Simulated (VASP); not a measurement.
## Dielectric calculation of AlN

System: AlN (P6₃mc, 4 atoms in the cell).
Method: Kohn-Sham DFT of a periodic cell, PBE, VASP PAW PBE potentials, recommended, no spin polarisation (VASP 6.6.1).

The structure derives from an entry of the Crystallography Open Database. It belongs to a series of runs on one base structure; here: grid = ENCUT=340 k=4x4x2 EDIFF=1e-08 PREC=Accurate LREAL=False SIGMA=0.01.

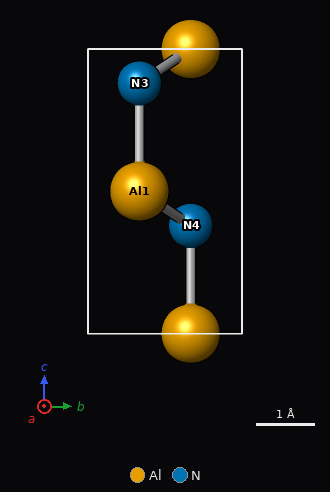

**Figure 1.** The structure (ball-and-stick view of the cell of the calculation, along the a axis; atoms are numbered from 1 in the order of the input). Near neighbours in the crystal (not all of them lie inside the picture): Al has 4 N at 1.89 Å; N has 4 Al at 1.89 Å.

Summary:

| quantity | value |
| --- | --- |
| outcome | converged |
| space group (tolerance 0.01 Å) | P6₃mc (186) |
| electrons treated | 16 |
| Fermi energy of the self-consistent step | 6.257 eV |
| gap on the k-point mesh | 4.19 eV |
| ε∞ (xx, yy, zz) | 4.88, 4.88, 4.74 |
| hardware | 1 thread of AMD EPYC (Zen 3), 64 GiB of memory available, shared host |
| wall time | 26 s |
| peak memory | 0.1 GiB |

Settings noted for this run: grid = ENCUT=340 k=4x4x2 EDIFF=1e-08 PREC=Accurate LREAL=False SIGMA=0.01. The settings depart from the standard set-up of this series, which can bear on the numbers.

INCAR:
```
PREC = Accurate
ENCUT = 340
EDIFF = 1E-8
ISMEAR = 0
SIGMA = 0.01
LREAL = False
LASPH = True
NELM = 100
ALGO = Normal
ISIF = 2
LWAVE = False
LCHARG = False
GGA = PE
LEPSILON = True
```

KPOINTS:
```
regular mesh
0
Gamma
  4 4 2
```

POSCAR:
```
AlN
1.0
    3.1130000000      0.0000000000      0.0000000000
   -1.5565000000      2.6959370820      0.0000000000
    0.0000000000      0.0000000000      4.9810000000
Al N
2 2
Direct
    0.6666666667      0.3333333333      0.5000000000
    0.3333333333      0.6666666667      0.0000000000
    0.6666666667      0.3333333333      0.8800000000
    0.3333333333      0.6666666667      0.3800000000
```

Launched with:
```bash
cat potpaw_PBE.64/Al/POTCAR potpaw_PBE.64/N/POTCAR > POTCAR
mpirun -np 1 vasp_std > vasp.out
```

OSZICAR:
```
N       E                     dE             d eps       ncg     rms          rms(c)
DAV:   1     0.303625761515E+02    0.30363E+02   -0.59671E+03   200   0.842E+02
DAV:   2    -0.316022378935E+02   -0.61965E+02   -0.56656E+02   280   0.177E+02
DAV:   3    -0.342219969347E+02   -0.26198E+01   -0.26133E+01   252   0.382E+01
DAV:   4    -0.342384175825E+02   -0.16421E-01   -0.16419E-01   212   0.372E+00
DAV:   5    -0.342386331602E+02   -0.21558E-03   -0.21557E-03   248   0.421E-01    0.118E+01
DAV:   6    -0.297138935589E+02    0.45247E+01   -0.16096E+01   220   0.293E+01    0.448E+00
DAV:   7    -0.297052918974E+02    0.86017E-02   -0.47871E-01   212   0.539E+00    0.310E+00
DAV:   8    -0.296993069990E+02    0.59849E-02   -0.61069E-02   196   0.263E+00    0.558E-01
DAV:   9    -0.296955860431E+02    0.37210E-02   -0.13372E-02   224   0.855E-01    0.249E-01
DAV:  10    -0.296960852510E+02   -0.49921E-03   -0.20642E-03   212   0.338E-01    0.117E-01
[... 80 further cycles ...]
RMM:   2    -0.445649264358E+00   -0.87956E-02   -0.57013E-03   323   0.373E-01    0.982E-01
RMM:   3    -0.441720360279E+00    0.39289E-02   -0.69139E-03   305   0.610E-01    0.601E-01
RMM:   4    -0.469135723962E+00   -0.27415E-01   -0.10567E-02   303   0.768E-01    0.848E-02
RMM:   5    -0.472903641658E+00   -0.37679E-02   -0.18283E-04   314   0.113E-01    0.225E-02
RMM:   6    -0.473755998154E+00   -0.85236E-03   -0.22361E-05   326   0.375E-02    0.700E-03
RMM:   7    -0.473970816201E+00   -0.21482E-03   -0.12862E-06   337   0.966E-03    0.223E-03
RMM:   8    -0.474064272542E+00   -0.93456E-04   -0.17100E-07   330   0.379E-03    0.278E-04
RMM:   9    -0.474064135792E+00    0.13675E-06    0.56478E-08   341   0.579E-04    0.719E-05
RMM:  10    -0.474063897548E+00    0.23824E-06    0.20533E-07   285   0.155E-04    0.195E-05
RMM:  11    -0.474063797067E+00    0.10048E-06   -0.29291E-11   135   0.466E-05    0.325E-06
```

Parts of OUTCAR:
```
PREC = Accurate
   ENCUT = 340
   EDIFF = 1E-8
   ISMEAR = 0
   LREAL = False
   LASPH = True
   NELM = 100
   ISIF = 2
   GGA = PE
   LEPSILON = True

 Found      8 irreducible k-points:

 Following reciprocal coordinates:
            Coordinates               Weight
  0.000000  0.000000  0.000000      1.000000
  0.250000  0.000000  0.000000      6.000000
  0.500000  0.000000  0.000000      3.000000
  0.250000  0.250000  0.000000      6.000000
  0.000000  0.000000  0.500000      1.000000
  0.250000  0.000000  0.500000      6.000000
   k-points           NKPTS =      8   k-points in BZ     NKDIM =      8   number of bands    NBANDS=     12
   number of dos      NEDOS =    301   number of ions     NIONS =      4
   total plane-waves  NPLWV =  12000
   dimension x,y,z NGX =    20 NGY =   20 NGZ =   30
   dimension x,y,z NGXF=    40 NGYF=   40 NGZF=   60
   ions per type =               2   2
   NGX,Y,Z   is equivalent  to a cutoff of  10.68, 10.68, 10.01 a.u.
   NGXF,Y,Z  is equivalent  to a cutoff of  21.36, 21.36, 20.03 a.u.
 SYSTEM =  unknown system
   PREC   = accura    normal or accurate (medium, high low for compatibility)
   ISTART =      0    job   : 0-new  1-cont  2-samecut
   ICHARG =      2    charge: 1-file 2-atom 10-const
   ISPIN  =      1    spin polarized calculation?
   LNONCOLLINEAR =      F non collinear calculations
   LSORBIT =      F    spin-orbit coupling
   LASPH  =      T    aspherical Exc in radial PAW
   ENCUT  =  340.0 eV  24.99 Ry    5.00 a.u.   4.68  4.68  7.49*2*pi/ulx,y,z
   NELM   =    100;   NELMIN=  2; NELMDL= -5     # of ELM steps
   EDIFF  = 0.1E-07   stopping-criterion for ELM
   LREAL  =      F    real-space projection
   EDIFFG = 0.1E-06   stopping-criterion for IOM
   NSW    =      0    number of steps for IOM
   IBRION =     -1    ionic relax: 0-MD 1-quasi-New 2-CG
   NFREE  =      0    steps in history (QN), initial steepest desc. (CG)
   ISIF   =      2    stress and relaxation
   ISYM   =      2    0-nonsym 1-usesym 2-fastsym
   POTIM  = 0.5000    time-step for ionic-motion
   TEBEG  =    0.0;   TEEND  =   0.0 temperature during run
   PSTRESS=    0.0 pullay stress
   NELECT =      16.0000    total number of electrons
   NUPDOWN=      -1.0000    fix difference up-down
   EMIN   =  10.00;   EMAX   =-10.00  energy-range for DOS
   EFERMI =   0.00;   METHOD = LEGACY
   ISMEAR =     0;   SIGMA  =   0.01  broadening in eV -4-tet -1-fermi 0-gaus
   EFERMI_NEDOS =   21; number of points for ismear=-14 and -15
   IALGO  =     38    algorithm
   IMIX   =      4    mixing-type and parameters
     AMIX     =   0.40;   BMIX     =  1.00
     AMIX_MAG =   1.60;   BMIX_MAG =  1.00
  volume/ion in A,a.u.               =      10.45        70.52
  Fermi-wavevector in a.u.,A,eV,Ry     =   1.188629  2.246183 19.222843  1.412839
  Thomas-Fermi vector in A             =   2.324754
   LORBIT       =      0    0 simple, 1 ext, 2 COOP (PROOUT), +10 PAW based schemes
   GGA     = PE    functional components
   LHFCALC =     F    Hartree Fock is set to
   AEXX    =    0.0000 exact exchange contribution
   IVDW    =     0    specifies the selected vdW correction
   LEPSILON=     T    determine dielectric tensor
   LRPA    =     F    only Hartree local field effects (RPA)
 non-spin polarized calculation
 Gauss-broadening in eV      SIGMA  =   0.01
  energy-cutoff  :      340.00
  volume of cell :       41.80
 maximum number of plane-waves:       603
 NGX is ok and might be reduce to    20
   NGX =  9   NGY =  9   NGZ = 15

--------------------------------------- Ionic step        1  -------------------------------------------

 number of electron      16.0000001 magnetization

 E-fermi :   6.2568     XC(G=0): -10.9055     alpha+bet :-15.9006

 val. band max:        6.1375341521   @ k =   0.0000   0.0000   0.0000
 cond. band min:      10.3275267472   @ k =   0.0000   0.0000   0.0000
 fundamental gap:      4.1899925951
 Fermi energy:         6.2568404673

 k-point     1 :       0.0000    0.0000    0.0000
  band No.  band energies     occupation
      1      -9.0629      2.00000
      2      -6.9240      2.00000
      3       0.1593      2.00000
      4       5.3062      2.00000
      5       5.3062      2.00000
      6       5.9591      2.00000
      7       5.9591      2.00000
      8       6.1375      2.00000
      9      10.3275      0.00000
     10      12.7856      0.00000
     11      16.8311      0.00000
     12      17.2993      0.00000

 k-point     2 :       0.2500    0.0000    0.0000
  band No.  band energies     occupation
      1      -8.3184      2.00000
      2      -6.5594      2.00000
      3       1.0722      2.00000
      4       2.7067      2.00000
      5       3.7012      2.00000
      6       4.5961      2.00000
      7       5.6971      2.00000
      8       5.7701      2.00000
      9      12.3441      0.00000
     10      13.7529      0.00000
     11      14.2599      0.00000
     12      16.2099      0.00000

 k-point     3 :       0.5000    0.0000    0.0000
  band No.  band energies     occupation
      1      -7.1099      2.00000
      2      -6.4186      2.00000
      3       0.7146      2.00000
      4       2.0025      2.00000
      5       2.8003      2.00000
      6       4.0737      2.00000
      7       4.3787      2.00000
      8       5.4922      2.00000
      9      11.9625      0.00000
     10      11.9712      0.00000
     11      14.3380      0.00000
     12      16.5116      0.00000

 k-point     4 :       0.2500    0.2500    0.0000
  band No.  band energies     occupation
      1      -7.2043      2.00000
      2      -6.3384      2.00000
      3       1.5564      2.00000
      4       2.0831      2.00000
      5       2.6178      2.00000
      6       3.3129      2.00000
      7       4.3777      2.00000
      8       4.7037      2.00000
      9      11.8802      0.00000
     10      14.0348      0.00000
     11      15.1028      0.00000
     12      15.9907      0.00000

 k-point     5 :       0.0000    0.0000    0.5000
  band No.  band energies     occupation
      1      -8.1776      2.00000
      2      -8.1776      2.00000
      3       2.8088      2.00000
      4       2.8088      2.00000
      5       5.6336      2.00000
      6       5.6336      2.00000
      7       5.6336      2.00000
      8       5.6336      2.00000
      9      12.5972      0.00000
     10      12.5972      0.00000
     11      16.4991      0.00000
     12      16.4991      0.00000

 k-point     6 :       0.2500    0.0000    0.5000
  band No.  band energies     occupation
      1      -7.5522      2.00000
      2      -7.5522      2.00000
      3       2.1291      2.00000
      4       2.1291      2.00000
      5       4.5662      2.00000
      6       4.5662      2.00000
      7       5.1278      2.00000
      8       5.1278      2.00000
      9      12.6823      0.00000
     10      12.6823      0.00000
     11      15.6713      0.00000
     12      15.6713      0.00000

 [... further k-points ...]

  FORCE on cell =-STRESS in cart. coord.  units (eV):
  Direction    XX          YY          ZZ          XY          YZ          ZX
  --------------------------------------------------------------------------------------
  -------------------------------------------------------------------------------------
  Total       -2.1297532     -2.1297532     -1.8191782      0.0000000     -0.0000000     -0.0000000
  in kB      -81.6271150    -81.6271150    -69.7236982      0.0000000     -0.0000000     -0.0000000
  external PRESSURE =     -77.6593094 kB  Pullay stress =       0.0000000 kB

 VOLUME and BASIS-vectors are now :
 -----------------------------------------------------------------------------
  energy-cutoff  :      340.00
  volume of cell :       41.80
      direct lattice vectors                 reciprocal lattice vectors
     3.113000000  0.000000000  0.000000000     0.321233537  0.185464269  0.000000000
    -1.556500000  2.695937082  0.000000000     0.000000000  0.370928538  0.000000000
     0.000000000  0.000000000  4.981000000     0.000000000  0.000000000  0.200762899

 POSITION                                       TOTAL-FORCE (eV/Angst)
 -----------------------------------------------------------------------------------
      1.55650      0.89865      2.49050        -0.000000     -0.000000     -0.156581
     -0.00000      1.79729      0.00000         0.000000      0.000000     -0.156581
      1.55650      0.89865      4.38328        -0.000000      0.000000      0.156581
     -0.00000      1.79729      1.89278         0.000000     -0.000000      0.156581
 -----------------------------------------------------------------------------------
    total drift:                               -0.000000     -0.000000      0.000690

  FREE ENERGIE OF THE ION-ELECTRON SYSTEM (eV)
  ---------------------------------------------------
  free  energy   TOTEN  =       -29.6960318079 eV

  energy  without entropy=      -29.6960318079  energy(sigma->0) =      -29.69603181

 HEAD OF MICROSCOPIC STATIC DIELECTRIC TENSOR (INDEPENDENT PARTICLE, excluding Hartree and local field effects)
 ------------------------------------------------------
           5.021963     0.000000     0.000000
           0.000000     5.021963     0.000000
          -0.000000    -0.000000     4.859342
 ------------------------------------------------------

 Free energy of the ion-electron system (eV)
  ---------------------------------------------------
  ---------------------------------------------------
  free energy    TOTEN  =        -0.49328256 eV

  energy without entropy =       -0.49328256

------------------------ aborting loop because EDIFF is reached ----------------------------------------

--------------------------------------- Ionic step        2  -------------------------------------------

------------------------ aborting loop because EDIFF is reached ----------------------------------------

--------------------------------------- Ionic step        3  -------------------------------------------

 Free energy of the ion-electron system (eV)
  ---------------------------------------------------
  ---------------------------------------------------
  free energy    TOTEN  =        -0.47406380 eV

  energy without entropy =       -0.47406380

------------------------ aborting loop because EDIFF is reached ----------------------------------------

 PIEZOELECTRIC TENSOR FIELD DIRECTION 3  (e Angst)
 -----------------------------------------------------------------------------
     0.66273  0.00000  0.00000           (  0.00428  0.00000  0.00000)
     0.00000  0.66273 -0.00000           (  0.00000  0.00428  0.00000)
     0.00000  0.00000 -0.99225           (  0.00000  0.00000 -0.00108)

 PIEZOELECTRIC TENSOR FIELD DIRECTION 3  (C/m^2)
 -----------------------------------------------------------------------------
     0.25401  0.00000  0.00000
     0.00000  0.25401 -0.00000
     0.00000  0.00000 -0.38030

 MACROSCOPIC STATIC DIELECTRIC TENSOR (including local field effects in DFT)
 ------------------------------------------------------
           4.883240     0.000000     0.000000
           0.000000     4.883240    -0.000000
           0.000000    -0.000000     4.740327
 ------------------------------------------------------

 PIEZOELECTRIC TENSOR (including local field effects)  for field in x, y, z        (e  Angst)
          XX          YY          ZZ          XY          YZ          ZX
  --------------------------------------------------------------------------------
  x     0.00000    -0.00000     0.00000     0.00000     0.00000     0.88275
  y     0.00000     0.00000     0.00000     0.00000     0.88275     0.00000
  z     0.66273     0.66273    -0.99225     0.00000     0.00000     0.00000

 PIEZOELECTRIC TENSOR (including local field effects)  for field in x, y, z        (C/m^2)
          XX          YY          ZZ          XY          YZ          ZX
  --------------------------------------------------------------------------------
  x     0.00000    -0.00000     0.00000     0.00000     0.00000     0.33833
  y     0.00000     0.00000     0.00000     0.00000     0.33833     0.00000
  z     0.25401     0.25401    -0.38030     0.00000     0.00000     0.00000

 BORN EFFECTIVE CHARGES (including local field effects) (in |e|, cummulative output)
 ---------------------------------------------------------------------------------
 ion    1
    1     2.56623     0.00000     0.00000
    2     0.00000     2.56623     0.00000
    3     0.00000     0.00000     2.64962
 ion    2
    1     2.56623     0.00000     0.00000
    2    -0.00000     2.56623     0.00000
    3    -0.00000     0.00000     2.64962
 ion    3
    1    -2.56623    -0.00000     0.00000
    2     0.00000    -2.56623     0.00000
    3    -0.00000     0.00000    -2.64962
 ion    4
    1    -2.56623     0.00000     0.00000
    2     0.00000    -2.56623     0.00000
    3     0.00000    -0.00000    -2.64962
```

CONTCAR:
```
AlN
   1.00000000000000
     3.1130000000000000    0.0000000000000000    0.0000000000000000
    -1.5565000000000000    2.6959370819999999    0.0000000000000000
     0.0000000000000000    0.0000000000000000    4.9809999999999999
  Al              N
     2     2
Direct
     0.6666666667000030    0.3333333332999970    0.5000000000000000
     0.3333333332999970    0.6666666667000030    0.0000000000000000
     0.6666666667000030    0.3333333332999970    0.8800000000000026
     0.3333333332999970    0.6666666667000030    0.3800000000000026

  0.00000000E+00  0.00000000E+00  0.00000000E+00
  0.00000000E+00  0.00000000E+00  0.00000000E+00
  0.00000000E+00  0.00000000E+00  0.00000000E+00
  0.00000000E+00  0.00000000E+00  0.00000000E+00
```
